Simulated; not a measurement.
## Cu: one change and its effect

System: Cu (I4/mmm, 1 atom in the cell).
Method of the first run: DFT PBEsol, scalar-relativistic, plane waves, PAW, no spin polarisation.

The structure derives from a Materials Project entry. Text and figures count atoms from 1; the logs count them from 0 in places.

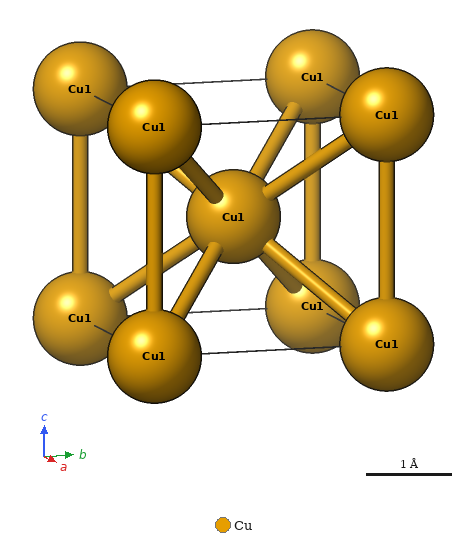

**Figure 1.** The structure (ball-and-stick view of the cell 2 times as large as that of the calculation, set on its symmetry axes, seen slightly off an axis; atoms are numbered from 1 in the order of the input).

## The input, the first run
```yaml
crystal:
  lattice:
    - [-1.44279332, 1.44279332, 1.37608145]
    - [1.44279332, -1.44279332, 1.37608145]
    - [1.44279332, 1.44279332, -1.37608145]
  atoms:
    - { symbol: Cu, position: [0.0, 0.0, 0.0] }
basis:
  ecutwfc: 420
kpoints:
  mp_grid: { grid: [20, 20, 20] }
hamiltonian:
  xc: pbesol
scf:
  occupations: { method: gaussian, width: 0.1 }
output:
  forces: true
  stress: true
  eigenvalues: true
```

Command:
```bash
dft run input.yaml --threads 1 --pin off --max-ram 2560MiB --backend cpu --events-out ev --progress --plain --runs-dir out
```

Hardware: 1 thread of Arm Neoverse V1, 24 GiB of memory available, shared host.

## Output, shortened to warnings, some set-up lines, iterations and results (the first run)
```
Basis set: ecut = 420 eV, 225 PW (Γ), exchange–correlation on 36×36×36 points (8 copies of the dense FFT grid, shifted against one another)
Symmetry: 16 space group operations
k-points: 641 of 8000
Initial density: superposition of atomic densities (neutral atoms: chi_scale 0, normalization atom), corrected by the library's trained network
[...]
SCF iter   1: F=—  HF=-6588.739666 eV  |F-HF|=—  |Δ(HF+E_count)|=         —  Δρ=2.20e-2  dr2=2.88e-2  ethr=1.77e-3  ⟨swp⟩=5.4  Hψ=44940  notcnv=0
SCF iter   2: F=—  HF=-6588.733050 eV  |F-HF|=—  |Δ(HF+E_count)|=   6.62e-3  Δρ=9.27e-4  dr2=3.34e-5  ethr=1.51e-4  ⟨swp⟩=2.9  Hψ=19436  notcnv=0  defer=251
SCF iter   3: F=—  HF=-6588.733050 eV  |F-HF|=—  |Δ(HF+E_count)|=   2.30e-7  Δρ=1.06e-3  dr2=5.25e-5  ethr=1.76e-7  ⟨swp⟩=2.0  Hψ=14843  notcnv=0  defer=251
SCF iter   4: F=—  HF=-6588.733082 eV  |F-HF|=—  |Δ(HF+E_count)|=   3.20e-5  Δρ=1.04e-4  dr2=5.03e-7  ethr=1.76e-7  ⟨swp⟩=1.0  Hψ=8711  notcnv=0  defer=251
SCF iter   5: F=-6588.733082 eV  HF=-6588.733082 eV  |F-HF|=6.61e-10  |Δ(HF+E_count)|=   1.97e-8  Δρ=5.27e-6  dr2=1.44e-9  ethr=2.65e-9  ⟨swp⟩=1.5  Hψ=10753  notcnv=0  …
SCF iter   6: F=-6588.733082 eV  HF=-6588.733082 eV  |F-HF|=1.82e-12  |Δ(HF+E_count)|=   1.41e-9  Δρ=1.84e-7  dr2=1.17e-12  ethr=7.56e-12  ⟨swp⟩=3.1  Hψ=29503  notcnv=0
SCF 1 converged in 6 iterations: F = -6588.733082 eV  dr2 = 1.17e-12
SCF converged after 6 iterations
Free energy (F): -6588.733082 eV
Harris-Foulkes:  -6588.733082 eV  (|F-HF|=1.82e-12)
Internal energy: -6588.730894 eV  (E = F + TS)
E sigma→0 (E₀):  -6588.731988 eV
Entropy (-TS):   -0.002188 eV (-2.188 meV/atom)
Fermi energy:    17.251171 eV
--- Per-component energies (eV) ---
  E_band       = -350.322871
  E_kinetic    = 300.466495
  E_local      = -3993.437353  (includes V_loc(G=0)·N_el)
  E_nonlocal   = 391.317559
  E_hartree    = 1757.953931
  E_xc         = -89.264780
  E_vxc        = -115.707426  (∫ρ·V_xc dr)
  E_paw        = -1626.038551  (= ΣΔE_a)
  E_vpaw       = -448.870321  (= ΣTr[D̂ρ^β])
  E_aug_tail   = 0.000255  (compensation charges beyond the density's cutoff)
  E_ewald      = -3329.934651
  E_core_change = 0.206202  (= ΣΔE_core)
  E_smearing   = -0.002188  (= −TS)
  E_closure    = -0.000000  (closes the sum)
  Σ components = -6588.733082   (vs F -6588.733082, Δ=0.00e0)
--- Forces (eV/Å), atoms counted from 1 ---
  atom   1  Cu     0.00000000     0.00000000    -0.00000000
  max |Σ_I F_I| component: 8.63e-32 eV/Å
--- Stress (GPa, compression-positive) ---
       -1.239767       0.000000       0.000000
        0.000000      -1.239767       0.000000
        0.000000       0.000000      -1.793342
  P = ⅓ Tr σ = -1.4243 GPa (-14.243 kbar)
```

The second run used a changed input.

## The two runs side by side

| quantity | the first run | the second run |
| --- | --- | --- |
| outcome | converged | converged |
| free energy per atom (eV) | −6588.7331 | −6555.6666 |
| energy per atom, smearing taken to zero (eV) | −6588.7320 | −6555.6655 |
| gap on the mesh (eV) | 0.00 | 0.00 |
| pressure (GPa) | −1.42 | −7.83 |
| largest force (eV/Å) | 0.000 | 0.000 |
| SCF iterations | 6 | 6 |
| irreducible k-points | 641 | 641 |
| plane waves at Γ | 225 | 225 |
| wall time (shared host) | 6.4 s | 6.3 s |

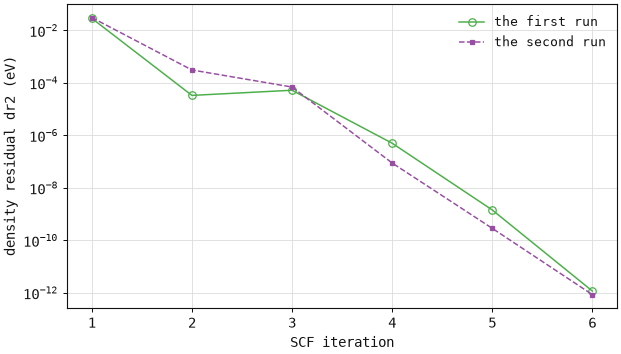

**Figure 2.** Convergence of the two runs: density residual dr2 against the SCF iteration. The first run takes 6 iterations in all, and the second run takes 6.

Which change of the input explains these differences?

The change (lines with − go, lines with + come):
```diff
-  xc: pbesol
+  xc: lda
```

The total energies belong to different methods, so their difference says nothing on which is more stable or more accurate. The pressure goes from −1.42 to −7.83 GPa. The functional changes from PBEsol to LDA. Along LDA, PBEsol, PBE and RPBE the binding weakens and the preferred volume grows, so the same cell is under more pressure with the later ones. The number of SCF iterations is the same.

## Output, shortened to warnings, some set-up lines, iterations and results (the second run)
```
Basis set: ecut = 420 eV, 225 PW (Γ)
Symmetry: 16 space group operations
k-points: 641 of 8000
Initial density: superposition of atomic densities (neutral atoms: chi_scale 0, normalization atom), corrected by the library's trained network
[...]
SCF iter   1: F=—  HF=-6555.674416 eV  |F-HF|=—  |Δ(HF+E_count)|=         —  Δρ=2.45e-2  dr2=3.09e-2  ethr=1.77e-3  ⟨swp⟩=5.4  Hψ=45057  notcnv=0
SCF iter   2: F=—  HF=-6555.666619 eV  |F-HF|=—  |Δ(HF+E_count)|=   7.80e-3  Δρ=1.87e-3  dr2=3.11e-4  ethr=1.63e-4  ⟨swp⟩=2.7  Hψ=19625  notcnv=0  defer=258
SCF iter   3: F=—  HF=-6555.666576 eV  |F-HF|=—  |Δ(HF+E_count)|=   4.22e-5  Δρ=1.51e-3  dr2=6.96e-5  ethr=1.64e-6  ⟨swp⟩=2.3  Hψ=13387  notcnv=0  defer=258
SCF iter   4: F=—  HF=-6555.666623 eV  |F-HF|=—  |Δ(HF+E_count)|=   4.63e-5  Δρ=3.40e-5  dr2=8.87e-8  ethr=3.66e-7  ⟨swp⟩=1.0  Hψ=8729  notcnv=0  defer=258
SCF iter   5: F=-6555.666623 eV  HF=-6555.666623 eV  |F-HF|=6.73e-11  |Δ(HF+E_count)|=   6.84e-8  Δρ=3.48e-6  dr2=2.87e-10  ethr=4.67e-10  ⟨swp⟩=2.0  Hψ=14814  notcnv=0  …
SCF iter   6: F=-6555.666623 eV  HF=-6555.666623 eV  |F-HF|=5.46e-12  |Δ(HF+E_count)|=  8.19e-12  Δρ=1.52e-7  dr2=8.55e-13  ethr=1.51e-12  ⟨swp⟩=2.7  Hψ=28011  notcnv=0
SCF 1 converged in 6 iterations: F = -6555.666623 eV  dr2 = 8.55e-13
SCF converged after 6 iterations
Free energy (F): -6555.666623 eV
Harris-Foulkes:  -6555.666623 eV  (|F-HF|=5.46e-12)
Internal energy: -6555.664442 eV  (E = F + TS)
E sigma→0 (E₀):  -6555.665532 eV
Entropy (-TS):   -0.002181 eV (-2.181 meV/atom)
Fermi energy:    16.997704 eV
--- Per-component energies (eV) ---
  E_band       = -353.099864
  E_kinetic    = 300.860163
  E_local      = -3996.749577  (includes V_loc(G=0)·N_el)
  E_nonlocal   = 393.881963
  E_hartree    = 1758.140873
  E_xc         = -89.388335
  E_vxc        = -115.934961  (∫ρ·V_xc dr)
  E_paw        = -1592.924749  (= ΣΔE_a)
  E_vpaw       = -451.439385  (= ΣTr[D̂ρ^β])
  E_aug_tail   = 0.000211  (compensation charges beyond the density's cutoff)
  E_ewald      = -3329.934651
  E_core_change = 0.449660  (= ΣΔE_core)
  E_smearing   = -0.002181  (= −TS)
  E_closure    = -0.000000  (closes the sum)
  Σ components = -6555.666623   (vs F -6555.666623, Δ=0.00e0)
--- Forces (eV/Å), atoms counted from 1 ---
  atom   1  Cu     0.00000000     0.00000000     0.00000000
  max |Σ_I F_I| component: 1.85e-31 eV/Å
--- Stress (GPa, compression-positive) ---
       -7.569921       0.000000       0.000000
        0.000000      -7.569921       0.000000
        0.000000       0.000000      -8.352812
  P = ⅓ Tr σ = -7.8309 GPa (-78.309 kbar)
```

For the second run: The cell is under a tension of 7.8 GPa at this level, so it is not at its equilibrium volume.
